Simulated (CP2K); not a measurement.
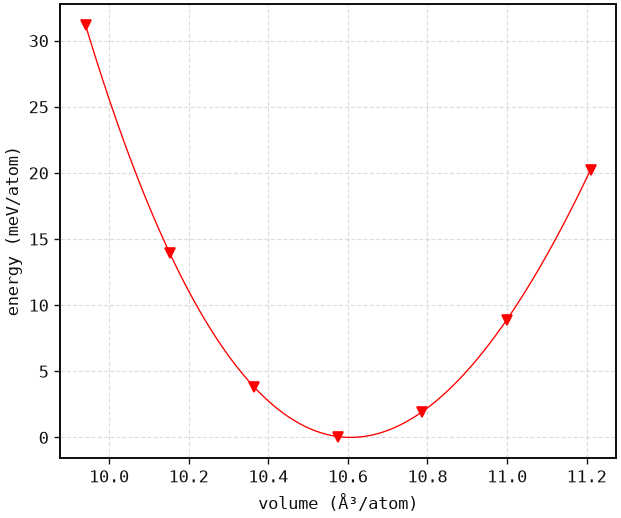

The figure shows the energy against volume for CoPdO₂, space group R-3m (No. 166).

Structure:
```
CELL_PARAMETERS angstrom
2.86338 0.00000 0.00000
1.43169 2.47976 0.00000
-1.43169 -0.82659 5.95777
ATOMIC_POSITIONS crystal
Pd 0.00000 0.00000 0.00000
Co 0.50000 0.50000 0.50000
O 0.11248 0.11248 0.33743
O 0.88752 0.88752 0.66257
```

Method: DFT in Gaussian orbitals with a plane-wave density, collinear spins; energies at scaled volumes of the given cell, shape and fractions fixed, counted from the fit's minimum, third-order Birch-Murnaghan fit (CP2K 2026.2). Level: PBE, collinear spin.

k mesh 11×11×11; occupations Fermi–Dirac; smearing width 0.05 eV; potentials GTH PBE with UZH TZVP basis (short range sets on d metals); density cutoff 11560 eV; program settings ngrids 5, basis sets Pd TZVP-MOLOPT-SR-GTH-q18, basis sets Co TZVP-MOLOPT-PBE-GTH-q17, basis sets O TZVP-MOLOPT-PBE-GTH-q6, cutoff ry 850 Ry.

From this curve and the settings, what does the calculation give for the pressure at the same points?

The pressure falls from 15.99 GPa at volume 9.94 Å³/atom to −10.18 GPa at 11.21 Å³/atom, and changes sign near 10.61 Å³/atom.

```tsv
volume (Å³/atom)	pressure (GPa)
9.94	15.99
10.15	10.25
10.36	5.15
10.58	0.62
10.79	-3.42
11.00	-7.00
11.21	-10.18
```

Caveats: the atomic fractions, and in a volume scan the shape, are frozen while scaling, which makes layered, chain and framework solids too stiff.

Time and hardware: the PBE equation of state behind this (4 atoms in its input) needed 21 min (wall time) on 2 threads of Intel Xeon 6975P-C (Granite Rapids). The host was shared, so the time is rough.
